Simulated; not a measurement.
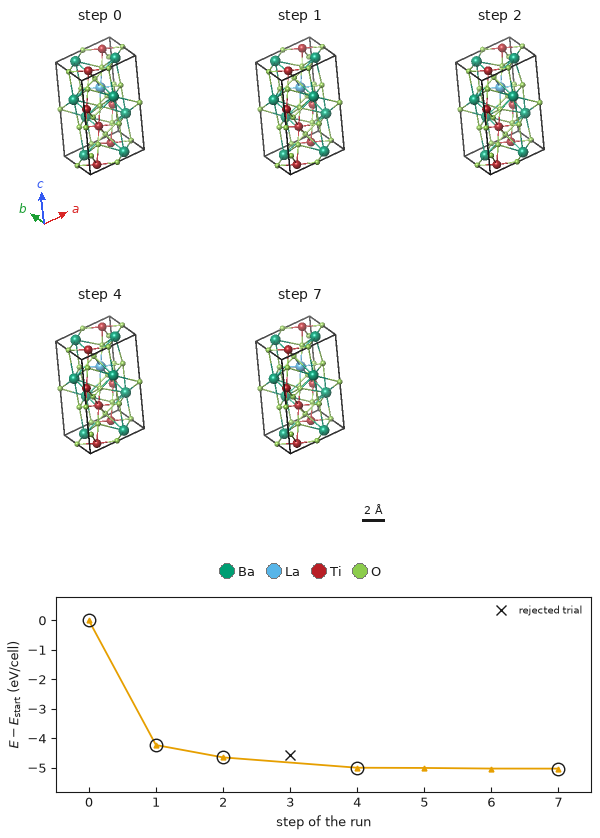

Frames of a relaxation of a defect cell of composition Ba6LaTi5O18, marked on the history of the run. The picture is a ball-and-stick view of the cell of the calculation (origin shifted), seen slightly off an axis.

These are results of DFT PBEsol, scalar-relativistic, plane waves, PAW, not measurements. Set-up: plane-wave cutoff 420 eV; k-point mesh 2 × 2 × 2; occupations gaussian; smearing width 0.02 eV; mesh shifted by (0.5, 0.5, 0.5); collinear spin; atoms relaxed in a fixed cell; force threshold 0.03 eV/Å; at most 40 steps.

> Describe the path.

The energy falls by 5.024 eV per cell of the calculation in 6 accepted moves (7 points after the start). Largest force component: 7.6 eV/Å at the start, 0.018 eV/Å at the end. The line search rejected the trial step at point 3 of the run, counted from 0. The atom that moves furthest is an O atom (0.33 Å along [−1 −1 −3]). By element the largest moves are O 0.33 Å, Ti 0.12 Å, La 0.06 Å, Ba 0.04 Å. The cell doesn't change. Some distances before and after: La–O 1.866 → 2.220 Å, O–Ti 2.147 → 1.846 Å, O–Ti 2.147 → 1.947 Å, La–O 1.982 → 2.180 Å. Among the angles between lasting bonds that change: O–Ti–O 170.6° → 157.4°, Ba–O–Ti 94.7° → 105.0°, La–O–Ti 170.6° → 161.5°. The program noted that the starting moments weren't kept. The run may lie on a higher electronic state than the lowest, so the end point isn't shown to be the ground-state structure. From step 0 to 1: O atoms move most (0.19 Å), energy −4.224 eV per cell of the calculation. From step 1 to 2: Ba and O atoms move most (0.13 Å), energy −0.419 eV per cell of the calculation. From step 2 to 4: Ba atoms move most (0.10 Å), energy −0.350 eV per cell of the calculation. From step 4 to 7: O atoms move most (0.06 Å), energy −30.4 meV per cell of the calculation.

```tsv
step	E − E(0), meV/atom	largest force component, eV/Å	note
0	0.00	7.5930	
1	-140.81	2.6275	
2	-154.77	1.0289	
3	-152.57	2.3469	rejected
4	-166.45	0.2092	
5	-166.70	0.3415	
6	-167.40	0.1345	
7	-167.46	0.0176
```

Limits of the set-up: the k-point mesh may be coarse for a cell with partly filled bands; the periodic images lie only 6.9 Å apart, so the values are limited by the cell's size.

Cost: the PBEsol relaxation behind this (30 atoms in its input) took 2.6 min of wall time on 8 threads of Arm Neoverse V1, with a peak memory of 1.9 GiB. The command was `dft run input.yaml --threads 8 --pin off --max-ram 16384MiB --backend cpu --events-out ev --progress --plain --runs-dir out`. The host was shared, and the program was a development build.
